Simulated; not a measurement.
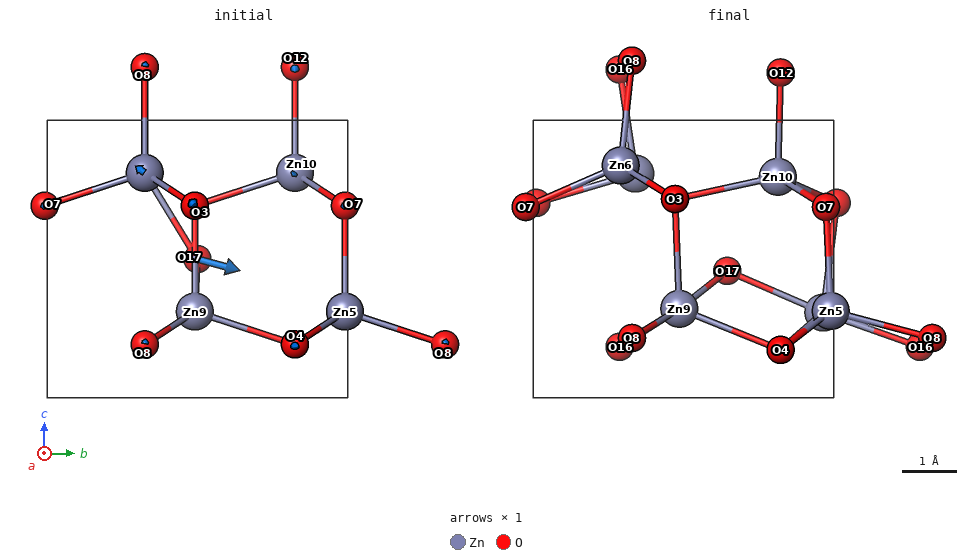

The structure of a defect cell of composition Zn₈O₉ before (left) and after (right) a relaxation, at one scale. The blue arrows give the displacements, at their true length.

A ball-and-stick model of the cell of the calculation (origin shifted), seen along the a axis.

It is an interstitial O in P6_3mc ZnO. The run was meant to prepare an end point of a later path (interstitial hop) calculation, from a guessed geometry; whether the relaxed structure still is that end point isn't judged here.

Computed with an electronic-structure code, DFT PBEsol, scalar-relativistic, plane waves, PAW.

The input:
```yaml
crystal:
  lattice:
    - [-3.219, -5.575472, 0.0]
    - [4.8285, -2.787736, 0.0]
    - [0.0, 0.0, 5.1489]
  atoms:
    - { symbol: Zn, position: [0.5, 0.3333333, 0.0] }
    - { symbol: Zn, position: [0.5, 0.6666667, 0.5] }
    - { symbol: O, position: [0.5, 0.3333333, 0.3816] }
    - { symbol: O, position: [0.5, 0.6666667, 0.8816] }
    - { symbol: Zn, position: [0.25, 0.8333333, 0.0] }
    - { symbol: Zn, position: [0.25, 0.1666667, 0.5] }
    - { symbol: O, position: [0.25, 0.8333333, 0.3816] }
    - { symbol: O, position: [0.25, 0.1666667, 0.8816] }
    - { symbol: Zn, position: [0.0, 0.3333333, 0.0] }
    - { symbol: Zn, position: [0.0, 0.6666667, 0.5] }
    - { symbol: O, position: [0.0, 0.3333333, 0.3816] }
    - { symbol: O, position: [0.0, 0.6666667, 0.8816] }
    - { symbol: Zn, position: [0.75, 0.8333333, 0.0] }
    - { symbol: Zn, position: [0.75, 0.1666667, 0.5] }
    - { symbol: O, position: [0.75, 0.8333333, 0.3816] }
    - { symbol: O, position: [0.75, 0.1666667, 0.8816] }
    - { symbol: O, position: [0.7539215, 0.3420202, 0.1892303], spin: 1.0 }
magnetization:
  spin_polarized: true
basis:
  ecutwfc: 420.0
kpoints:
  mp_grid: { grid: [2, 2, 2] }
hamiltonian:
  xc: pbesol
scf:
  occupations: { method: fermi_dirac, width: 0.05 }
  lower_state_search: "off"
relax:
  f_tol: 0.03
  max_steps: 60
  adjacent_minimum: "off"
output:
  write_density: true
  write_potential: true
  elf: true
  volumetric_format: npy
```

Launched with:
```bash
dft run input.yaml --threads 2 --pin off --max-ram 5120MiB --backend cpu --events-out ev --progress --plain --runs-dir out
```

### Describe what moved and what it gained.

The largest move is that of O17, 0.84 Å along [0 3 −1]. By element the largest moves are O 0.84 Å, Zn 0.23 Å. The cell stays as it was. Near-neighbour distances that change, for instance: Zn13–O17 2.908 → 1.945 Å, Zn14–O17 1.875 → 2.485 Å, Zn1–O16 1.956 → 2.059 Å, Zn9–O17 1.861 → 1.949 Å. New near contacts form, among them: Zn13–O17 (2.91 → 1.94 Å). Near contacts open, among them: Zn14–O17 (1.88 → 2.48 Å). Bond angles that change, for instance: O8–Zn1–O17 151.4° → 175.0°, O4–Zn1–O17 97.8° → 76.3°, O16–Zn1–O17 57.7° → 75.2°. Over 7 geometry steps the energy falls by 2.474 eV per cell of the calculation. Largest force component: 4 eV/Å at the start, 0.023 eV/Å at the end. The run took 56 s on 2 threads of Intel(R) Xeon(R) Platinum 8488C (Sapphire Rapids) (shared host), peak memory 0.71 GiB.

Limits of the set-up: the k-point mesh may be coarse for a cell with partly filled bands; the periodic images lie only 5.1 Å apart, so the values are limited by the cell's size.
